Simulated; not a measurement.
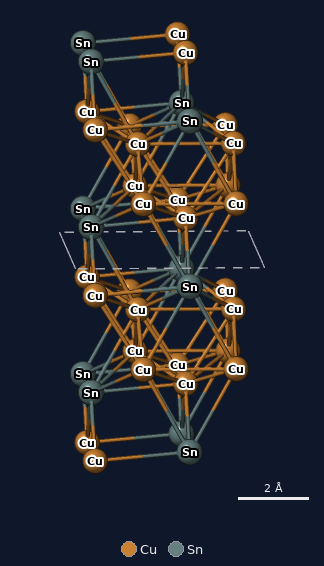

Energy scan for crystalline Cu3Sn (Pmmn), in which the crystal is pulled apart rigidly along the normal of the (0 0 1) plane of the conventional cell, at a cut between a plane of Cu/Sn below and one of Cu/Sn above, 1.48 Å apart. One cut stands in each cell, which starts 9.6 Å high; nothing is relaxed, and the dashed outline marks the cut. The picture shows the perfect crystal around the cut (dashed). The picture is a ball-and-stick view of the layers on both sides of the cut, seen from the side, nearly along the cut plane.

Computed with an electronic-structure code, DFT PBEsol, scalar-relativistic, plane waves, PAW. Set-up: plane-wave cutoff 420 eV; k-point mesh 9 × 7 × 4; occupations gaussian; smearing width 0.15 eV; no spin polarisation. Energies (free energies at the smearing named) are counted from the relaxed crystal.

```xyz
16
Lattice="-4.2374 0.0000 0.0000 0.0000 -5.4440 0.0000 0.0000 0.0000 9.5958" Properties=species:S:1:pos:R:3 pbc="T T T"
Cu   -2.1187    0.0000    1.4192
Cu   -2.1187    0.0000    6.2171
Cu    0.0000   -2.7220    3.3787
Cu    0.0000   -2.7220    8.1766
Cu    0.0000   -4.1037    0.7379
Cu    0.0000   -4.1037    5.5358
Cu    0.0000   -1.3403    0.7379
Cu    0.0000   -1.3403    5.5358
Cu   -2.1187   -1.3817    4.0600
Cu   -2.1187   -1.3817    8.8579
Cu   -2.1187   -4.0623    4.0600
Cu   -2.1187   -4.0623    8.8579
Sn    0.0000    0.0000    3.1381
Sn    0.0000    0.0000    7.9360
Sn   -2.1187   -2.7220    1.6598
Sn   -2.1187   -2.7220    6.4577
```

Give the energy at each point (the opening: 0.00, 0.50, 1.00, 2.00, 3.00, 6.00 Å).

| opening (Å) | ΔE per area (J/m²) |
| --- | --- |
| 0.00 | 0.000 |
| 0.50 | 0.461 |
| 1.00 | 1.111 |
| 2.00 | 1.781 |
| 3.00 | 1.971 |
| 6.00 | 2.018 |

At the widest opening, 6.00 Å, the energy has risen by 2.018 J/m², where the curve has levelled off: this is the ideal work of separation, the sum of the two unrelaxed surface energies of a slab 9.6 Å thick. The steepest rise lies between 0.50 Å and 1.00 Å, with a mean traction of about 13 GPa.

Timing: 6 of the runs behind this (PBEsol single point; inputs of 16 atoms) needed 1.7 to 3.2 min of wall time each (median 2 min), on 2 threads of Arm Neoverse V1. Launch command: `dft run input.yaml --threads 2 --pin off --max-ram 5120MiB --backend cpu --events-out ev --progress --plain --runs-dir out`. The hosts were shared, and the program was a development build.
